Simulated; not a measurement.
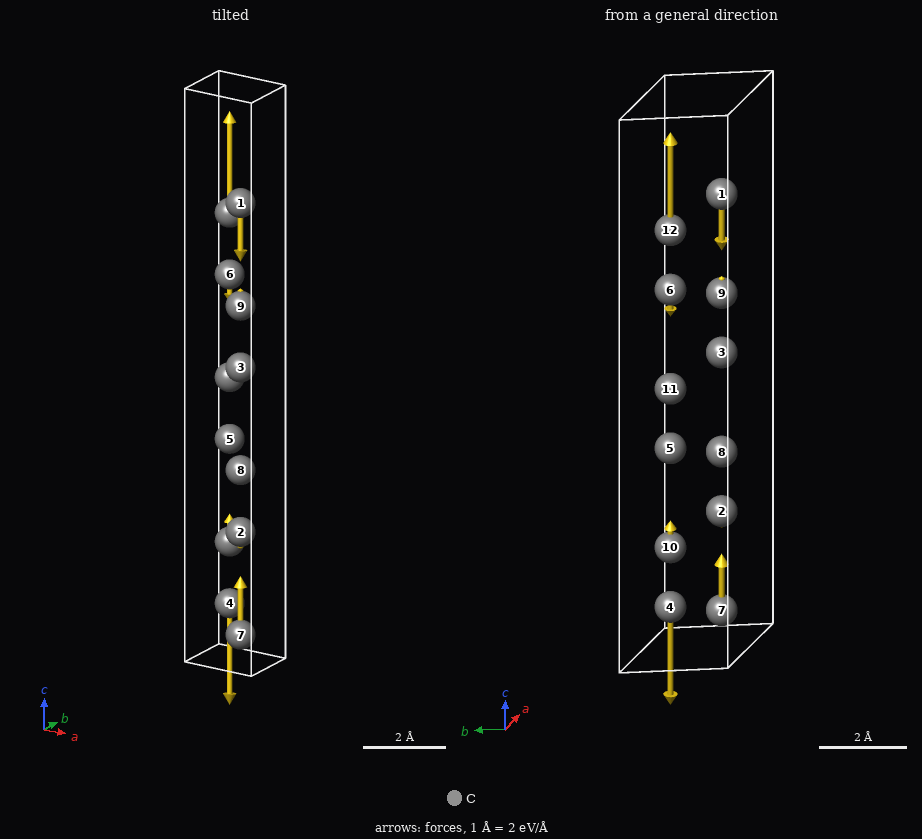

An orthographic spheres-only view of the structure, slightly off an axis and from a general direction. The simulation cell is outlined; an atom on or near a face, edge or corner is repeated at each equivalent position. The arrows are the computed forces on the atoms.

System: C. Electronic-structure method: unnamed code, DFT r2SCAN, scalar-relativistic, plane waves, PAW. Parameters: E_cut = 500 eV, a 10×10×2 grid in reciprocal space, Gaussian smearing of 0.05 eV, no spin polarisation.

Question: Is the structure at a minimum of the energy?

Answer: No. The atoms still feel forces of up to about 4.4 eV/Å, far above a usual threshold of 0.01 to 0.03 eV/Å.

Question: Name the atom under the greatest force.

Answer: C4 and C12, about 4.4 eV/Å.

Starting structure: an entry, possibly a prediction, of the Crystallography Open Database. The crystal was then opened or pressed together across a cut. It went into a calculation with the program.

The r2SCAN single point behind this (12 atoms in its input) took 15 s on 2 threads of Intel Xeon at 2.5 GHz (Skylake/Cascade Lake), with a peak memory of 0.52 GiB. The host was shared, and the program was a development build.
